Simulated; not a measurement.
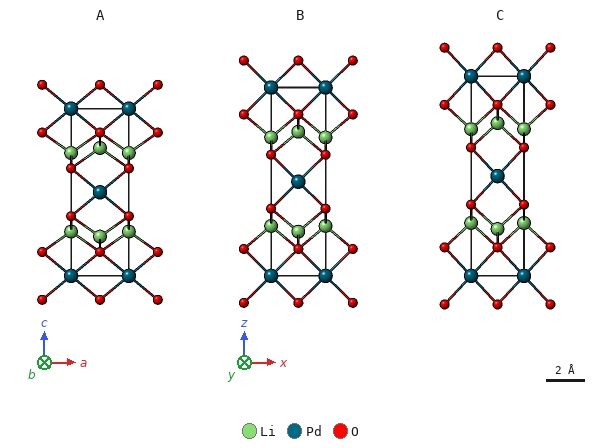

A scan of solid Li$_{2}$PdO$_{2}$ (Immm) along one coordinate. x, y and z are the Cartesian axes of the input. The picture is a ball-and-stick view of the conventional cell (2 times the calculation's cell), repeated 1 × 1 × 1 with one cell outlined, seen along the b axis. Lengths and directions refer to the drawn axes.

Method: DFT PBEsol, scalar-relativistic, plane waves, PAW. (plane-wave cutoff 420 eV; k-point mesh 12 × 12 × 12; occupations gaussian; smearing width 0.05 eV; no spin polarisation). Energies (free energies at the smearing named) are counted from the cell as listed in its source, which wasn't relaxed.

Question: What is being scanned?

Answer: The ratio of the cell's length along z to its lengths across, counted as 1 for the reference, is changed at fixed volume (a c/a path), with the atoms kept at their fractional coordinates. In the frames the relative ratio is 0.92 (A), 1.10 (B), 1.20 (C). Their energies are 31.4 meV/atom, 14.1 meV/atom, 71.8 meV/atom.

Time and hardware: 6 of the runs behind this (PBEsol single point; inputs of 5 atoms) took 13 to 14 s of wall time each (median 13 s), on one thread (processor not recorded). The program was a development build.
